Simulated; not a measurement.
```
Rb Br
1.0
     6.85400    0.00000    0.00000
     0.00000    6.85400    0.00000
     0.00000    0.00000    6.85400
Rb Br
4 4
Direct
  0.00000 0.00000 0.00000
  0.50000 0.50000 0.00000
  0.50000 0.00000 0.50000
  0.00000 0.50000 0.50000
  0.50000 0.00000 0.00000
  0.00000 0.50000 0.00000
  0.00000 0.00000 0.50000
  0.50000 0.50000 0.50000
```

Space group Fm-3m.

Method: DFT PBE, scalar-relativistic, plane waves, PAW.

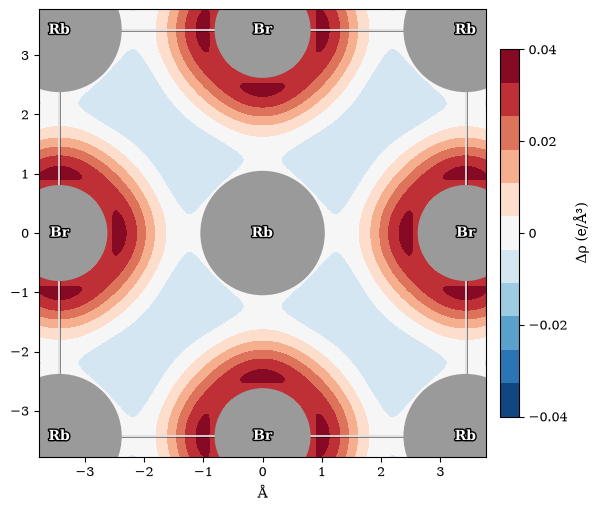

RbBr. Bonding charge density, ρ(crystal) − Σ ρ(neutral atoms): a map on the (001) plane of the conventional cell, with grey discs over the atomic cores. Cores are masked to 1.0 Å (Rb) and 0.8 Å (Br).

The plotted fields are those of the smooth pseudo-waves, so they aren't physical inside the PAW spheres.

Question: What does the deformation density say about the bonding?

Answer: Br–Rb (3.43 Å): Δρ is +0.006 e/Å³ at the midpoint, so little or no bond charge builds up halfway.
Over the whole cell, outside the masked cores, the largest gain, 0.03 e/Å³, lies 1.1 Å from a bromine nucleus, and the largest loss, 0.012 e/Å³, lies 1.8 Å from a rubidium nucleus.
The rearranged charge, half the integral of |Δρ|, is about 0.19 e an atom.
Bader charges: Rb +0.82 and Br −0.82 e.

Run time: the run behind this (2 atoms in its input) needed 13 s of wall time on one thread of Arm Neoverse V1, with a peak memory of 0.33 GiB. The command was `dft run input.yaml --threads 1 --pin off --max-ram 3072MiB --backend cpu --events-out ev --progress --plain --runs-dir out`. The host was shared, so the time is rough. The program was a development build.
